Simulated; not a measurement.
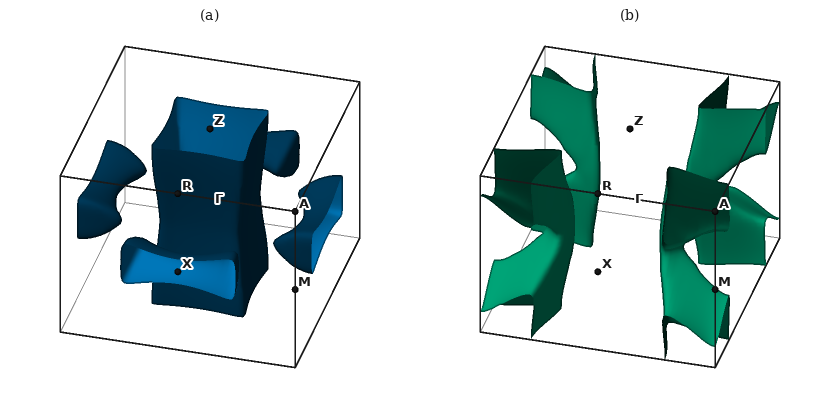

A computed Fermi surface in the first Brillouin zone. Each panel holds one band. The brighter face of a sheet looks towards empty states.

Which Bravais lattice has this zone?

Primitive tetragonal.

What do the sheets look like?

Panel (a): two hole pockets centred at X (each 2.0 % of the zone) and one open hole tube parallel to Γ–Z.
Panel (b): one open electron tube parallel to Γ–Z.
A pocket cut by a face of the zone is counted once with the part on the opposite face.

The surface was computed for LiBi (space group P4/mmm, No. 123); other compounds with the same structure and electron count can look alike.

Computed with an electronic-structure code, DFT PBE, scalar-relativistic, plane waves, PAW; levels and slopes on a dense k mesh at the converged density. No spin polarisation. k mesh for the levels: 26×26×20. The geometry was not relaxed. The cell comes from a database of computed structures, not from a measurement.

Spin-orbit coupling is left out; with Bi it can split, shift or remove sheets. Necks and pockets thinner than about two mesh steps aren't resolved, so separate pockets may in truth be joined.

Cost: the run behind this (2 atoms in its input) took 36 s on one thread of Arm Neoverse V1, with a peak memory of 0.63 GiB. The command was `dft run input.yaml --threads 1 --pin off --max-ram 3072MiB --backend cpu --events-out ev --progress --plain --runs-dir out`. The host was shared, so the time is rough. The program was a development build.
